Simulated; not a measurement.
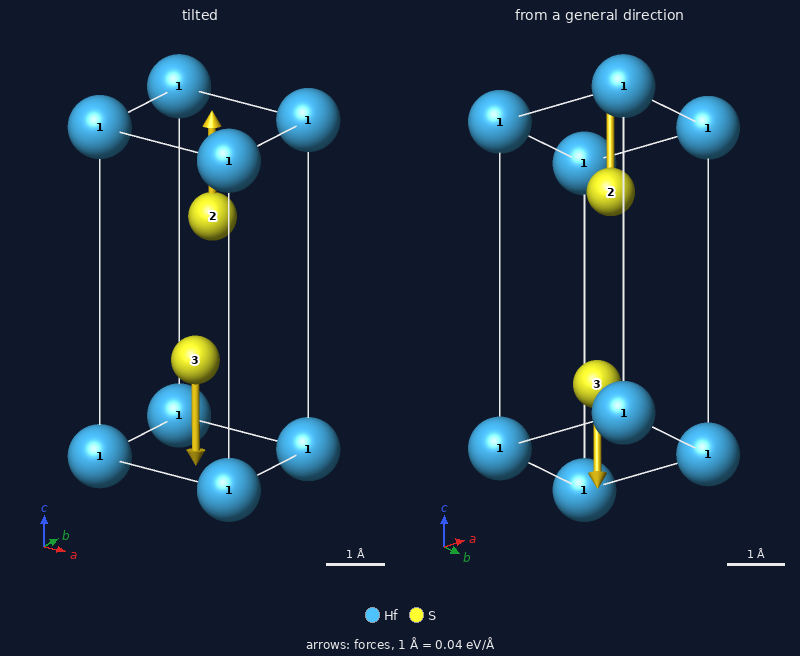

Shown here is a spheres-only view of the crystal, taken slightly off an axis and from a general direction. The edges of the cell (the run's own, in a reduced setting) are marked. The arrows are the computed forces on the atoms.

System: HfS₂. Method used: DFT, HSE06, plane waves, PAW. It ran with a plane-wave cutoff of 420 eV, k-points about 0.34 Å⁻¹ apart, no spin polarisation.

**Is the structure at a minimum of the energy?**

No. The atoms still feel forces of up to about 0.06 eV/Å, above a usual threshold of 0.01 to 0.03 eV/Å.

**Find the atom with the largest force.**

S2 and S3, about 0.06 eV/Å.

Its origin is a structure listed in the Materials Project. The cell was then strained or its atoms displaced on purpose. It was run through an electronic-structure code as a DFT input.

Timing: the HSE06 single point behind this (3 atoms in its input) took 67 s of wall time on 4 threads of Intel Xeon Platinum 8488C (Sapphire Rapids), with a peak memory of 2.6 GiB. The host was shared, and the program was a development build.
